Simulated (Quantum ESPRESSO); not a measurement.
# The electronic dielectric constant of BaTiO3, sorted by core time

**What was measured.** The electronic dielectric constant of BaTiO3 (P4mm) is reported as 5.3 (arxiv:1309.1245). The runs below try to reproduce it.

```
Ba Ti O
1.0
     3.99980    0.00000    0.00000
     0.00000    3.99980    0.00000
     0.00000    0.00000    4.01800
Ba Ti O
1 1 3
Direct
  0.00000 0.00000 0.00000
  0.50000 0.50000 0.49000
  0.00000 0.50000 0.51700
  0.50000 0.00000 0.51700
  0.50000 0.50000 0.01900
```

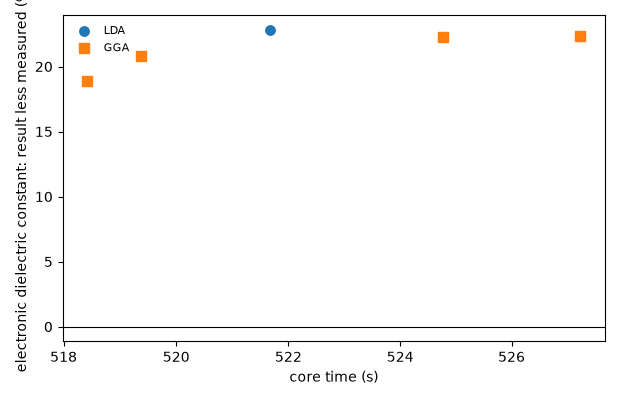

Miss against cost for the timed runs; open symbols mark coarse meshes.

| rung | level | program and potentials | cutoff (eV) | k mesh | core time | chip | electronic dielectric constant | miss | notes |
| --- | --- | --- | --- | --- | --- | --- | --- | --- | --- |
| GGA | BLYP | Quantum ESPRESSO, GBRV 1.5 PBE | 612 | 6 × 6 × 6, shifted | 8.6 min | Arm Neoverse V2 | 6.30 | +18.9 % | potentials made for PBE |
| GGA | PBE | Quantum ESPRESSO, GBRV 1.5 PBE | 612 | 6 × 6 × 6, shifted | 8.7 min | Arm Neoverse V2 | 6.40 | +20.8 % | - |
| LDA | LDA | Quantum ESPRESSO, GBRV 1.5 LDA | 612 | 6 × 6 × 6, shifted | 8.7 min | Arm Neoverse V2 | 6.51 | +22.8 % | - |
| GGA | WC | Quantum ESPRESSO, GBRV 1.5 PBE | 612 | 6 × 6 × 6, shifted | 8.7 min | Arm Neoverse V2 | 6.48 | +22.3 % | potentials made for PBE |
| GGA | PBEsol | Quantum ESPRESSO, GBRV 1.5 PBEsol | 612 | 6 × 6 × 6, shifted | 8.8 min | Arm Neoverse V2 | 6.48 | +22.3 % | - |

Times are single runs on shared hosts, so they are rough; meshes, cutoffs and the tasks' sizes weigh on the time. Task: dielectric tensor. All rows: no spin polarisation. The cell comes from a database and isn't always the measured one. All levels ran on this one cell, unrelaxed unless noted. Meshes are those of the run's cell of 5 atoms unless a note names another. Misses use the values as printed. Runs on faulty files, with rough fits or with known faults for this quantity aren't shown. No row holds spin-orbit coupling.

By rung: LDA 6.51; GGA 6.30 to 6.48. Measured: 5.3 (arxiv:1309.1245). Closest is BLYP (+18.9 %), and PBE misses by +20.8 % on plain settings. The runs are for a static lattice, while measurements hold temperature and zero-point motion.

The version of Quantum ESPRESSO was 7.5.
